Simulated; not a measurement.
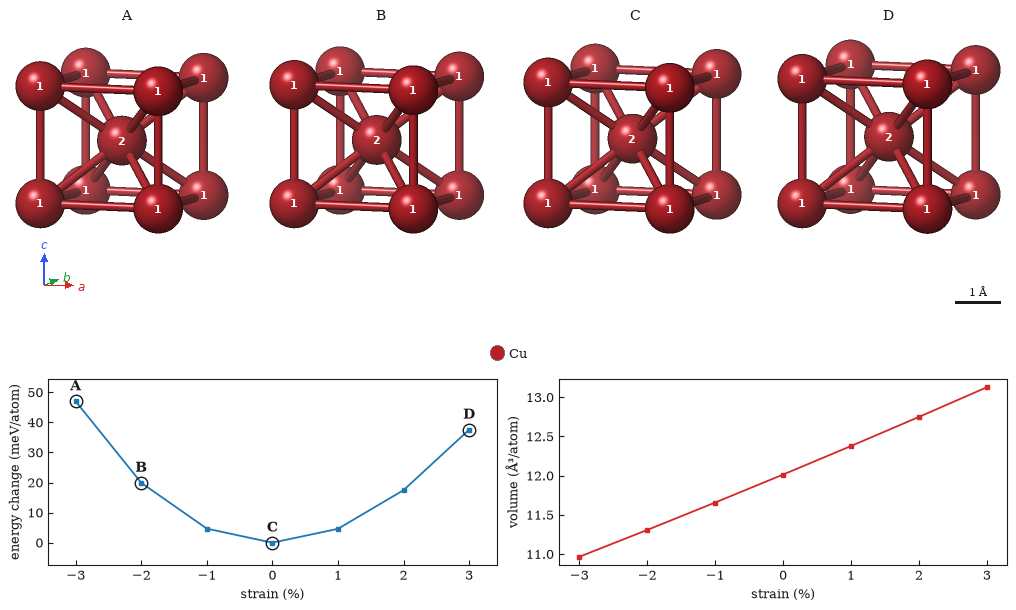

Members of a series of calculations on crystalline Cu (set up in I4/mmm), marked on the first curve. The picture is a ball-and-stick view of the cell of the calculation, seen slightly off an axis.

Level of theory: DFT PBE, scalar-relativistic, plane waves, PAW. Settings: plane-wave cutoff 420 eV; k-point mesh 14 × 14 × 16; occupations gaussian; smearing width 0.1 eV; no spin polarisation.

Q: Which kind of strain is it, and how does the structure respond?

A: Equal strain along all axes, cell held, atoms relaxed. A (strain −3.0 %): energy change 47.0 meV/atom, volume 10.97 Å³ per atom. B (strain −2.0 %): energy change 19.9 meV/atom, volume 11.31 Å³ per atom. C (strain 0.0 %): energy change 0.0 meV/atom, volume 12.01 Å³ per atom. D (strain 3.0 %): energy change 37.6 meV/atom, volume 13.13 Å³ per atom. The rest compares A with D. The drawn cell changes as follows: a = b 2.863 → 3.040 Å (+6.2 %), c 2.676 → 2.842 Å (+6.2 %); the volume changes by +19.7 %. Some distances before and after: Cu–Cu 2.863 → 3.040 Å, Cu–Cu 2.676 → 2.842 Å, Cu–Cu 2.426 → 2.577 Å.

Time and hardware: 7 of the runs behind this (PBE single point; inputs of 2 atoms) took 6 to 10 s of wall time each (median 8.2 s), on one thread (processor not recorded). The program was a development build.
